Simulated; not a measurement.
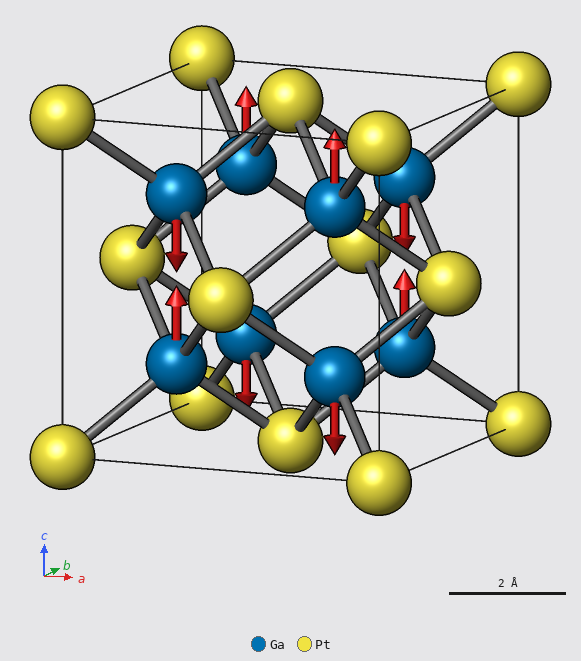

One vibrational mode of crystalline Ga$_{2}$Pt at the zone centre. Displacements are drawn as red arrows; their common scale and sign are arbitrary. Style: ball-and-stick. Shown: the conventional cell (4 times the calculation's cell), slightly off an axis. Lengths and directions refer to the drawn axes.

These are results of DFT PBE, scalar-relativistic, plane waves, PAW, not measurements.

Input file:
```yaml
crystal:
  lattice:
    - [0.0, 3.0072493876, 3.0072493876]
    - [3.0072493876, 0.0, 3.0072493876]
    - [3.0072493876, 3.0072493876, 0.0]
  atoms:
    - { symbol: Ga, position: [0.25, 0.25, 0.25] }
    - { symbol: Ga, position: [0.75, 0.75, 0.75] }
    - { symbol: Pt, position: [0.0, 0.0, 0.0] }
basis:
  ecutwfc: 420
kpoints:
  mp_grid: { grid: [14, 14, 14] }
hamiltonian:
  xc: pbe
scf:
  occupations: { method: fermi_dirac, width: 0.15 }
output:
  eigenvalues: true
phonons:
  method: dfpt
  eigenvectors: true
  qmesh: [2, 2, 2]
  temperatures: { t_max: 1000, t_step: 100 }
  qpath:
    path:
      - [[0.0, 0.0, 0.0], [0.5, 0.0, 0.5], [0.625, 0.25, 0.625]]
      - [[0.375, 0.375, 0.75], [0.0, 0.0, 0.0], [0.5, 0.5, 0.5], [0.5, 0.25, 0.75], [0.5, 0.0, 0.5]]
    npoints: 8
```

Command:
```bash
dft run input.yaml --threads 1 --pin off --max-ram 2560MiB --backend cpu --events-out ev --progress --plain --runs-dir out
```

The frequencies depend somewhat on the k-mesh and the smearing.

**Describe the mode and give its frequency.**

This is the T₂g mode (triply degenerate; one member of the set is drawn) at 4.75 THz, the highest optical level, Raman-active by symmetry. The Pt atoms stay at rest; atoms of one kind move against one another, with no net shift of their sublattice.

Run time: a run of the PBE phonon calculation behind this took 19 min on one thread of Intel Xeon Platinum 8375C (Ice Lake), with a peak memory of 2 GiB. The host was shared, and the program was a development build.
